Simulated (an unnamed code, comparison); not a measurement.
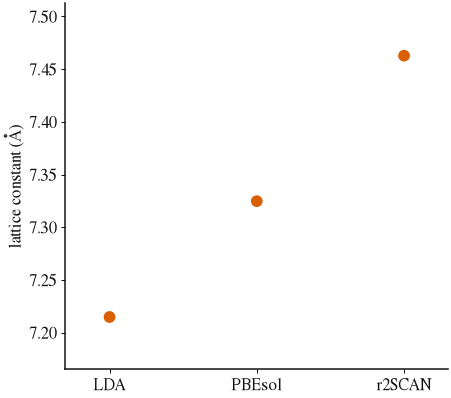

The plot gives the lattice constant c (P-3m1, standard setting, hexagonal axes) of CaZn₂Sb₂ (trigonal CaAl2Si2 type), space group P-3m1 (No. 164) by several levels of theory; the measured value is left out.

Method: density functional and related methods for the ideal system with static nuclei, beside a published experiment (unnamed code).

- measurement temperature: 173 K

The measurement: single crystal x-ray diffraction; flux-grown crystal.

Settings: LDA: 420 eV, k mesh 9×9×6, own relaxed cell; PBEsol: 420 eV, k mesh 9×9×6, own relaxed cell; r2SCAN: 500 eV, k mesh 9×9×6, own relaxed cell.

### What does the experiment give, and which level comes nearest?

The measured value is 7.449 ± 0.001 Å. Nearest: r2SCAN. From nearest to farthest: r2SCAN 7.463 (+0.2 %); PBEsol 7.325 (−1.7 %); LDA 7.215 (−3.1 %) (values in Å). The measurement lies within the span of the levels.

Note: about the measurement and the calculation: same quantity of the same phase; measured at 173 K, computed with static nuclei.

Notes kept with the whole set of runs made for this paper; some concern runs or levels that aren't shown here:
- The LDA elastic tensor is not positive definite.
- Cells, moduli and phonons were computed without spin-orbit coupling.
- The levels differ in their occupations: smearing of 0.15 eV for LDA, PBEsol; smearing of 0.01 eV for r2SCAN.
- Plain PBE (with or without D3, U or spin-orbit coupling) is not among the levels shown.

Wall time of the runs with 5 atoms in the input, where recorded: r2SCAN single point, 4.1 s on 4 threads; r2SCAN cell relaxation (2 runs), 19 to 47 s each on 4 threads; PBEsol cell relaxation, 47 s on 2 threads; LDA cell relaxation, 56 s on 2 threads; r2SCAN elastic-constant run, 7.5 min on 4 threads; PBEsol elastic-constant run, 9.7 min on 2 threads. They ran on Arm Neoverse V1 or Arm Neoverse V2. Each time covers all that its run computed. The hosts were shared, and the unnamed code was a development build.
